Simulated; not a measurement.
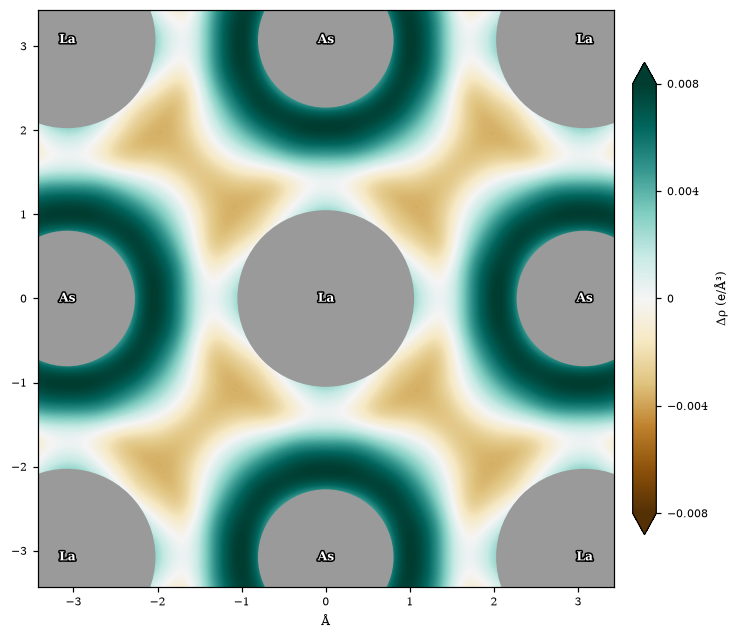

LaAs: difference of two self-consistent densities at the same geometry, ρ(r2SCAN) − ρ(PBE), on the (001) plane of the conventional cell. Grey discs cover the cores, where the PAW densities can't be compared. Cores are masked to 1.0 Å (La) and 0.8 Å (As).

Space group Fm-3m.

Both runs: unnamed code, scalar-relativistic, plane waves and PAW, same cutoff, k-points and PAW files (made with PBE).

**How does the change of level move the electrons?**

Against PBE, and outside the masked cores, the largest gain, 0.008 e/Å³, lies 1.0 Å from an arsenic nucleus, and the largest loss, 0.004 e/Å³, lies 1.5 Å from a lanthanum nucleus. Bader charges are La +1.56 and As −1.56 e with PBE and La +1.68 and As −1.68 e with r2SCAN. At this volume the pressure is 1 GPa with PBE and 2 GPa with r2SCAN.

Run times: 24 s (r2SCAN) and 17 s (base cell), on 1 thread of Arm Neoverse N1, with other jobs on the host.
